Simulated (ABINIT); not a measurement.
# BP: geometry relaxation (part 2 of 2)

BP (F-43m, 2 atoms in the cell); Kohn-Sham DFT of a periodic cell, PBEsol, PseudoDojo NC SR PBEsol v0.4.1 standard, no spin polarisation (ABINIT 10.8.3); cutoff 1034.03 eV, 8×8×8 k-mesh, fermi-dirac of 0.05 eV. The structure derives from an entry of the Crystallography Open Database.

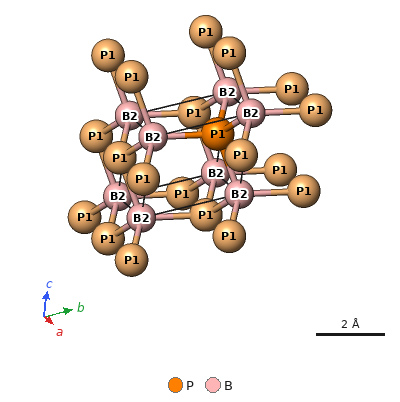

**Figure 1.** The geometry at step 2 of the log (ball-and-stick view of the cell of the calculation, seen slightly off an axis; neighbours outside the cell are drawn fainter; atoms are numbered from 1 in the order of the input).

### What the program printed, continued
```
 Cartesian coordinates (xcart) [bohr]
  6.41944559745862E+00  6.41944559745862E+00  6.41944559745862E+00
  4.89675869419564E-31  4.89675869419564E-31 -1.46902760825869E-30
 Reduced coordinates (xred)
  7.50000000000000E-01  7.50000000000000E-01  7.50000000000000E-01
 -1.71630196014154E-31 -1.71630196014154E-31  2.86050326690256E-31
 Cartesian forces (fcart) [Ha/bohr]; max,rms= 1.65896E-30 1.05889E-30 (free atoms)
 -5.52987640381267E-31 -5.52987640381267E-31  1.65896292114380E-30
  5.52987640381267E-31  5.52987640381267E-31 -1.65896292114380E-30
 Gradient of E wrt nuclear positions in reduced coordinates (gred)
 -4.73316543132607E-30 -4.73316543132607E-30  4.73316543132607E-30
  4.73316543132607E-30  4.73316543132607E-30 -4.73316543132607E-30
 Scale of Primitive Cell (acell) [bohr]
  6.05231135122816E+00  6.05231135122816E+00  6.05231135122816E+00
 Real space primitive translations (rprimd) [bohr]
  0.00000000000000E+00  4.27963039830575E+00  4.27963039830575E+00
  4.27963039830574E+00  0.00000000000000E+00  4.27963039830574E+00
  4.27963039830574E+00  4.27963039830574E+00  0.00000000000000E+00
 Unitary Cell Volume (ucvol) [Bohr^3]=  1.56764884437870E+02
 Angles (23,13,12)= [degrees]
  6.00000000000000E+01  6.00000000000000E+01  6.00000000000000E+01
 Lengths [Bohr]
  6.05231135122816E+00  6.05231135122815E+00  6.05231135122815E+00
 Stress tensor in cartesian coordinates (strten) [Ha/bohr^3]
  3.17022902522300E-05  0.00000000000000E+00  0.00000000000000E+00
  0.00000000000000E+00  3.17022902522291E-05  0.00000000000000E+00
  0.00000000000000E+00  0.00000000000000E+00  3.17022902522291E-05
 Total energy (etotal) [Ha]= -9.89007887389825E+00

 Difference of energy with previous step (new-old):
           Absolute (Ha)=-4.27852E-05
           Relative     =-4.32608E-06

--- Iteration: ( 3/50) Internal Cycle: (1/1)
--------------------------------------------------------------------------------

---SELF-CONSISTENT-FIELD CONVERGENCE--------------------------------------------

--- !BeginCycle
iteration_state: {dtset: 1, itime: 3, icycle: 1, }
solver: {iscf: 7, nstep: 80, nline: 4, wfoptalg: 0, }
tolerances: {tolvrs: 1.00E-12, }
...

     iter   Etot(hartree)      deltaE(h)  residm     vres2
 ETOT  1  -9.8900803855179    -9.890E+00 9.317E-04 1.263E-01
 ETOT  2  -9.8900906230536    -1.024E-05 4.316E-07 1.816E-02
 ETOT  3  -9.8900927173960    -2.094E-06 7.992E-07 8.191E-04
 ETOT  4  -9.8900927897197    -7.232E-08 2.773E-07 4.500E-06
 ETOT  5  -9.8900927898460    -1.263E-10 3.433E-08 3.065E-08
 ETOT  6  -9.8900927898475    -1.432E-12 2.203E-08 5.681E-10
 ETOT  7  -9.8900927898474     7.105E-15 4.077E-09 4.826E-12
 ETOT  8  -9.8900927898475    -5.862E-14 3.173E-09 1.559E-14

 At SCF step    8       vres2   =  1.56E-14 < tolvrs=  1.00E-12 =>converged.

 Cartesian components of stress tensor (hartree/bohr^3)
  sigma(1 1)= -3.77589248E-07  sigma(3 2)=  0.00000000E+00
  sigma(2 2)= -3.77589248E-07  sigma(3 1)=  0.00000000E+00
  sigma(3 3)= -3.77589248E-07  sigma(2 1)=  0.00000000E+00

--- !ResultsGS
iteration_state: {dtset: 1, itime: 3, icycle: 1, }
comment   : Summary of ground state results
lattice_vectors:
- [  0.0000000,   4.2715690,   4.2715690, ]
- [  4.2715690,   0.0000000,   4.2715690, ]
- [  4.2715690,   4.2715690,   0.0000000, ]
lattice_lengths: [   6.04091,    6.04091,    6.04091, ]
lattice_angles: [ 60.000,  60.000,  60.000, ] # degrees, (23, 13, 12)
lattice_volume:   1.5588067E+02
convergence: {deltae: -5.862E-14, res2:  1.559E-14, residm:  3.173E-09, diffor: null, }
etotal    :  -9.89009279E+00
entropy   :   0.00000000E+00
fermie    :   2.97055939E-01
cartesian_stress_tensor: # hartree/bohr^3
- [ -3.77589248E-07,   0.00000000E+00,   0.00000000E+00, ]
- [  0.00000000E+00,  -3.77589248E-07,   0.00000000E+00, ]
- [  0.00000000E+00,   0.00000000E+00,  -3.77589248E-07, ]
pressure_GPa:   1.1109E-02
xred      :
- [  7.5000E-01,   7.5000E-01,   7.5000E-01,  P]
- [ -5.5551E-31,  -5.5551E-31,   9.2585E-31,  B]
cartesian_forces: # hartree/bohr
- [ -0.00000000E+00,  -0.00000000E+00,  -0.00000000E+00, ]
- [ -0.00000000E+00,  -0.00000000E+00,  -0.00000000E+00, ]
force_length_stats: {min:   0.00000000E+00, max:   0.00000000E+00, mean:   0.00000000E+00, }
...

 Integrated electronic density in atomic spheres:
 ------------------------------------------------
 Atom  Sphere_radius  Integrated_density
    1        2.00000          2.93997522
    2        2.00000          2.73035533

---OUTPUT-----------------------------------------------------------------------

 Cartesian coordinates (xcart) [bohr]
  6.40735351023485E+00  6.40735351023485E+00  6.40735351023485E+00
  1.58192534377166E-30  1.58192534377166E-30 -4.74577603131498E-30
 Reduced coordinates (xred)
  7.50000000000000E-01  7.50000000000000E-01  7.50000000000000E-01
 -5.55507358506239E-31 -5.55507358506239E-31  9.25845597510398E-31
 Cartesian forces (fcart) [Ha/bohr]; max,rms= 0.00000E+00 0.00000E+00 (free atoms)
 -0.00000000000000E+00 -0.00000000000000E+00 -0.00000000000000E+00
 -0.00000000000000E+00 -0.00000000000000E+00 -0.00000000000000E+00
 Gradient of E wrt nuclear positions in reduced coordinates (gred)
  0.00000000000000E+00  0.00000000000000E+00  0.00000000000000E+00
  0.00000000000000E+00  0.00000000000000E+00  0.00000000000000E+00
 Scale of Primitive Cell (acell) [bohr]
  6.04091082206199E+00  6.04091082206199E+00  6.04091082206199E+00
 Real space primitive translations (rprimd) [bohr]
  0.00000000000000E+00  4.27156900682323E+00  4.27156900682323E+00
  4.27156900682323E+00  0.00000000000000E+00  4.27156900682323E+00
  4.27156900682323E+00  4.27156900682323E+00  0.00000000000000E+00
 Unitary Cell Volume (ucvol) [Bohr^3]=  1.55880674345634E+02
 Angles (23,13,12)= [degrees]
  6.00000000000000E+01  6.00000000000000E+01  6.00000000000000E+01
 Lengths [Bohr]
  6.04091082206199E+00  6.04091082206199E+00  6.04091082206199E+00
 Stress tensor in cartesian coordinates (strten) [Ha/bohr^3]
 -3.77589247684256E-07  0.00000000000000E+00  0.00000000000000E+00
  0.00000000000000E+00 -3.77589247685124E-07  0.00000000000000E+00
  0.00000000000000E+00  0.00000000000000E+00 -3.77589247684690E-07
 Total energy (etotal) [Ha]= -9.89009278984750E+00

 Difference of energy with previous step (new-old):
           Absolute (Ha)=-1.39159E-05
           Relative     =-1.40706E-06

--- Iteration: ( 4/50) Internal Cycle: (1/1)
--------------------------------------------------------------------------------

---SELF-CONSISTENT-FIELD CONVERGENCE--------------------------------------------

--- !BeginCycle
iteration_state: {dtset: 1, itime: 4, icycle: 1, }
solver: {iscf: 7, nstep: 80, nline: 4, wfoptalg: 0, }
tolerances: {tolvrs: 1.00E-12, }
...

     iter   Etot(hartree)      deltaE(h)  residm     vres2
 ETOT  1  -9.8900927900750    -9.890E+00 5.973E-10 1.743E-05
 ETOT  2  -9.8900927914887    -1.414E-09 4.412E-11 2.509E-06
 ETOT  3  -9.8900927917784    -2.897E-10 1.725E-11 1.123E-07
 ETOT  4  -9.8900927917882    -9.807E-12 1.158E-12 6.197E-10
 ETOT  5  -9.8900927917884    -1.812E-13 3.808E-13 4.195E-12
 ETOT  6  -9.8900927917883     9.237E-14 2.832E-13 7.795E-14

 At SCF step    6       vres2   =  7.79E-14 < tolvrs=  1.00E-12 =>converged.

 Cartesian components of stress tensor (hartree/bohr^3)
  sigma(1 1)=  2.62449246E-09  sigma(3 2)=  0.00000000E+00
  sigma(2 2)=  2.62449246E-09  sigma(3 1)=  0.00000000E+00
  sigma(3 3)=  2.62449246E-09  sigma(2 1)=  0.00000000E+00

--- !ResultsGS
iteration_state: {dtset: 1, itime: 4, icycle: 1, }
comment   : Summary of ground state results
lattice_vectors:
- [  0.0000000,   4.2716634,   4.2716634, ]
- [  4.2716634,   0.0000000,   4.2716634, ]
- [  4.2716634,   4.2716634,   0.0000000, ]
lattice_lengths: [   6.04104,    6.04104,    6.04104, ]
lattice_angles: [ 60.000,  60.000,  60.000, ] # degrees, (23, 13, 12)
lattice_volume:   1.5589100E+02
convergence: {deltae:  9.237E-14, res2:  7.795E-14, residm:  2.832E-13, diffor: null, }
etotal    :  -9.89009279E+00
entropy   :   0.00000000E+00
fermie    :   2.97028592E-01
cartesian_stress_tensor: # hartree/bohr^3
- [  2.62449246E-09,   0.00000000E+00,   0.00000000E+00, ]
- [  0.00000000E+00,   2.62449246E-09,   0.00000000E+00, ]
- [  0.00000000E+00,   0.00000000E+00,   2.62449246E-09, ]
pressure_GPa:  -7.7215E-05
xred      :
- [  7.5000E-01,   7.5000E-01,   7.5000E-01,  P]
- [ -5.5327E-31,  -5.5327E-31,   9.2212E-31,  B]
cartesian_forces: # hartree/bohr
- [ -0.00000000E+00,  -0.00000000E+00,  -0.00000000E+00, ]
- [ -0.00000000E+00,  -0.00000000E+00,  -0.00000000E+00, ]
force_length_stats: {min:   0.00000000E+00, max:   0.00000000E+00, mean:   0.00000000E+00, }
...

 Integrated electronic density in atomic spheres:
 ------------------------------------------------
 Atom  Sphere_radius  Integrated_density
    1        2.00000          2.94006073
    2        2.00000          2.73035112

---OUTPUT-----------------------------------------------------------------------

 Cartesian coordinates (xcart) [bohr]
  6.40749504413816E+00  6.40749504413816E+00  6.40749504413816E+00
  1.57560071598355E-30  1.57560071598355E-30 -4.72680214795064E-30
 Reduced coordinates (xred)
  7.50000000000000E-01  7.50000000000000E-01  7.50000000000000E-01
 -5.53274186954883E-31 -5.53274186954883E-31  9.22123644924806E-31
 Cartesian forces (fcart) [Ha/bohr]; max,rms= 0.00000E+00 0.00000E+00 (free atoms)
 -0.00000000000000E+00 -0.00000000000000E+00 -0.00000000000000E+00
 -0.00000000000000E+00 -0.00000000000000E+00 -0.00000000000000E+00
 Gradient of E wrt nuclear positions in reduced coordinates (gred)
  0.00000000000000E+00  0.00000000000000E+00  0.00000000000000E+00
  0.00000000000000E+00  0.00000000000000E+00  0.00000000000000E+00
 Scale of Primitive Cell (acell) [bohr]
  6.04104426150572E+00  6.04104426150572E+00  6.04104426150572E+00
 Real space primitive translations (rprimd) [bohr]
  0.00000000000000E+00  4.27166336275877E+00  4.27166336275877E+00
  4.27166336275877E+00  0.00000000000000E+00  4.27166336275877E+00
  4.27166336275877E+00  4.27166336275877E+00  0.00000000000000E+00
 Unitary Cell Volume (ucvol) [Bohr^3]=  1.55891004455063E+02
 Angles (23,13,12)= [degrees]
  6.00000000000000E+01  6.00000000000000E+01  6.00000000000000E+01
 Lengths [Bohr]
  6.04104426150572E+00  6.04104426150572E+00  6.04104426150572E+00
 Stress tensor in cartesian coordinates (strten) [Ha/bohr^3]
  2.62449246189733E-09  0.00000000000000E+00  0.00000000000000E+00
  0.00000000000000E+00  2.62449246276469E-09  0.00000000000000E+00
  0.00000000000000E+00  0.00000000000000E+00  2.62449246233101E-09
 Total energy (etotal) [Ha]= -9.89009279178828E+00

 Difference of energy with previous step (new-old):
           Absolute (Ha)=-1.94078E-09
           Relative     =-1.96235E-10

 At Broyd/MD step   4, gradients are converged :
  max grad (force/stress) = 2.6245E-07 < tolmxf= 2.0000E-05 ha/bohr (free atoms)

================================================================================

 ----iterations are completed or convergence reached----

 Mean square residual over all n,k,spin=   15.624E-16; max=  28.323E-14
 reduced coordinates (array xred) for    2 atoms
       0.750000000000      0.750000000000      0.750000000000
      -0.000000000000     -0.000000000000      0.000000000000
 rms dE/dt=  0.0000E+00; max dE/dt=  0.0000E+00; dE/dt below (all hartree)
    1       0.000000000000      0.000000000000      0.000000000000
    2       0.000000000000      0.000000000000      0.000000000000

 cartesian coordinates (angstrom) at end:
    1      3.39070035403154     3.39070035403154     3.39070035403154
    2      0.00000000000000     0.00000000000000    -0.00000000000000

 cartesian forces (hartree/bohr) at end:
    1     -0.00000000000000    -0.00000000000000    -0.00000000000000
    2     -0.00000000000000    -0.00000000000000    -0.00000000000000
 frms,max,avg= 0.0000000E+00 0.0000000E+00   0.000E+00  0.000E+00  0.000E+00 h/b

 cartesian forces (eV/Angstrom) at end:
    1     -0.00000000000000    -0.00000000000000    -0.00000000000000
    2     -0.00000000000000    -0.00000000000000    -0.00000000000000
 frms,max,avg= 0.0000000E+00 0.0000000E+00   0.000E+00  0.000E+00  0.000E+00 e/A
 length scales=  6.041044261506  6.041044261506  6.041044261506 bohr
              =  3.196782951076  3.196782951076  3.196782951076 angstroms
 Fermi (or HOMO) energy (hartree) =   0.29703   Average Vxc (hartree)=  -0.40651
 Eigenvalues (hartree) for nkpt=  29  k points:
 kpt#   1, nband=  8, wtk=  0.00195, kpt=  0.0000  0.0000  0.0000 (reduced coord)
  -0.29663    0.27656    0.27656    0.27656    0.40065    0.40065    0.40065    0.55208
      occupation numbers for kpt#   1
   2.00000    1.99997    1.99997    1.99997    0.00000    0.00000    0.00000    0.00000
 prteigrs : prtvol=0 or 1, do not print more k-points.

--- !EnergyTerms
iteration_state     : {dtset: 1, itime: 4, icycle: 1, }
comment             : Components of total free energy in Hartree
kinetic             :  4.64935973520701E+00
hartree             :  6.13512009208658E-01
xc                  : -3.30893202792916E+00
Ewald energy        : -1.05312248613440E+01
psp_core            :  5.39543857365661E-01
local_psp           : -2.93511430194779E+00
non_local_psp       :  1.08276280556561E+00
internal            : -9.89009278387405E+00
'-kT*entropy'       : -7.91423649515067E-09
total_energy        : -9.89009279178828E+00
total_energy_eV     : -2.69123134965944E+02
band_energy         :  2.83376682528054E-01
...

 Cartesian components of stress tensor (hartree/bohr^3)
  sigma(1 1)=  2.62449246E-09  sigma(3 2)=  0.00000000E+00
  sigma(2 2)=  2.62449246E-09  sigma(3 1)=  0.00000000E+00
  sigma(3 3)=  2.62449246E-09  sigma(2 1)=  0.00000000E+00

-Cartesian components of stress tensor (GPa)         [Pressure= -7.7215E-05 GPa]
- sigma(1 1)=  7.72152341E-05  sigma(3 2)=  0.00000000E+00
- sigma(2 2)=  7.72152341E-05  sigma(3 1)=  0.00000000E+00
- sigma(3 3)=  7.72152341E-05  sigma(2 1)=  0.00000000E+00

== END DATASET(S) ==============================================================
================================================================================

 -outvars: echo values of variables after computation  --------
            acell      6.0410442615E+00  6.0410442615E+00  6.0410442615E+00 Bohr
           etotal     -9.8900927918E+00
            fcart     -0.0000000000E+00 -0.0000000000E+00 -0.0000000000E+00
                      -0.0000000000E+00 -0.0000000000E+00 -0.0000000000E+00
            rprim      0.0000000000E+00  7.0710678119E-01  7.0710678119E-01
                       7.0710678119E-01  0.0000000000E+00  7.0710678119E-01
                       7.0710678119E-01  7.0710678119E-01  0.0000000000E+00
           strten      2.6244924619E-09  2.6244924628E-09  2.6244924623E-09
                       0.0000000000E+00  0.0000000000E+00  0.0000000000E+00
           xangst      3.3907003540E+00  3.3907003540E+00  3.3907003540E+00
                       8.3377199182E-31  8.3377199182E-31 -2.5013159754E-30
             xred      7.5000000000E-01  7.5000000000E-01  7.5000000000E-01
                      -5.5327418695E-31 -5.5327418695E-31  9.2212364492E-31
 Calculation completed.
```

### Trajectory as extended XYZ (Å, eV, eV/Å), 4 frames, from step=0 to step=3
```
2
Lattice="0.0000 2.2690 2.2690 2.2690 0.0000 2.2690 2.2690 2.2690 0.0000" Properties=species:S:1:pos:R:3:forces:R:3 step=0 energy=-269.12159
P     3.4035    3.4035    3.4035    0.0000   0.0000   0.0000
B     0.0000    0.0000    0.0000    0.0000   0.0000   0.0000
2
Lattice="0.0000 2.2647 2.2647 2.2647 0.0000 2.2647 2.2647 2.2647 0.0000" Properties=species:S:1:pos:R:3:forces:R:3 step=1 energy=-269.12276
P     3.3970    3.3970    3.3970    0.0000   0.0000   0.0000
B     0.0000    0.0000    0.0000    0.0000   0.0000   0.0000
2
Lattice="0.0000 2.2604 2.2604 2.2604 0.0000 2.2604 2.2604 2.2604 0.0000" Properties=species:S:1:pos:R:3:forces:R:3 step=2 energy=-269.12313
P     3.3906    3.3906    3.3906    0.0000   0.0000   0.0000
B     0.0000    0.0000    0.0000    0.0000   0.0000   0.0000
2
Lattice="0.0000 2.2605 2.2605 2.2605 0.0000 2.2605 2.2605 2.2605 0.0000" Properties=species:S:1:pos:R:3:forces:R:3 step=3 energy=-269.12313
P     3.3907    3.3907    3.3907    0.0000   0.0000   0.0000
B     0.0000    0.0000    0.0000    0.0000   0.0000   0.0000
```

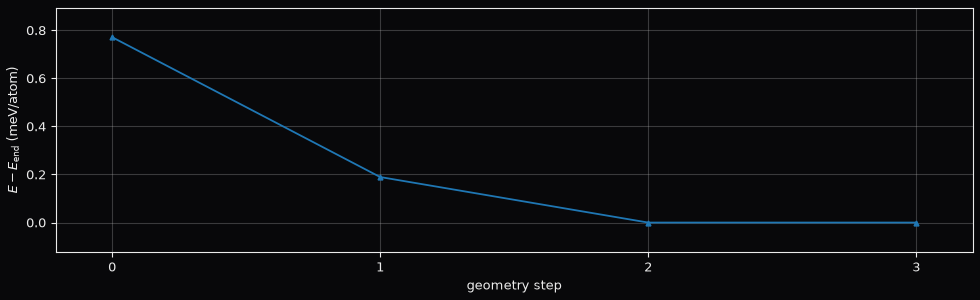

**Figure 2.** Progress of the relaxation, step by step (steps are counted from 0). No atom moves by more than 0.005 Å relative to the cell. Cell: a = b = c 4.538 → 4.521 Å (−0.4 %). Volume −1.1 %. Among the contacts that change: P1–B2 1.965 → 1.958 Å. The space group stays F-43m (No. 216). After 3 geometry steps the energy has fallen by 0.8 meV per atom. All forces vanish by symmetry, so only the cell relaxes. (Atoms are counted from 1 in the order of the input.)

The run was set up as follows.

### Input
```
# Pseudopotentials
pp_dirpath "./"
pseudos "P.upf, B.upf"

# Structure
acell 3.208850573 3.208850573 3.208850573 Angstrom
rprim
     0.0000000000     0.7071067812     0.7071067812
     0.7071067812     0.0000000000     0.7071067812
     0.7071067812     0.7071067812     0.0000000000
ntypat 2
znucl 15 5
natom 2
typat 1 2
chkprim 0
chksymtnons 0
tolsym 1.0e-6
xred
            3/4            3/4            3/4
            0.0            0.0            0.0

# Plane-wave basis
ecut 1034.032677 eV
ecutsm 0.5

# k points
kptopt 1
ngkpt 8 8 8
nshiftk 1
shiftk 0.0 0.0 0.0

# Exchange and correlation
ixc -116133

# Bands and occupations
nband 8
occopt 3
tsmear 0.05 eV

# SCF cycle
nstep 80
tolvrs 1.0e-12

# Output
iomode 3
prteig 0
prtebands 0
prtwf 0
prtden 0

# Relaxation
ionmov 2
optcell 2
ntime 50
tolmxf 2.0e-5
dilatmx 1.08
```

Launched with:
```bash
abinit run.abi > log 2>&1
```

### Summary

- outcome: converged
- space group (tolerance 0.01 Å): F-43m (216)
- electrons treated: 8
- free energy: −269.1231 eV
- Fermi energy: 8.083 eV
- gap on the k-point mesh: 1.16 eV
- pressure: 0.00 GPa
- final volume: 23.10 Å³
- largest force (length of the vector) at the end: under 0.001 eV/Å
- final cell: a = 3.197 Å, b = 3.197 Å, c = 3.197 Å, α = 60.00°, β = 60.00°, γ = 60.00°
- hardware: 1 thread of Intel Xeon (Granite Rapids), 192 GiB of memory available, shared host
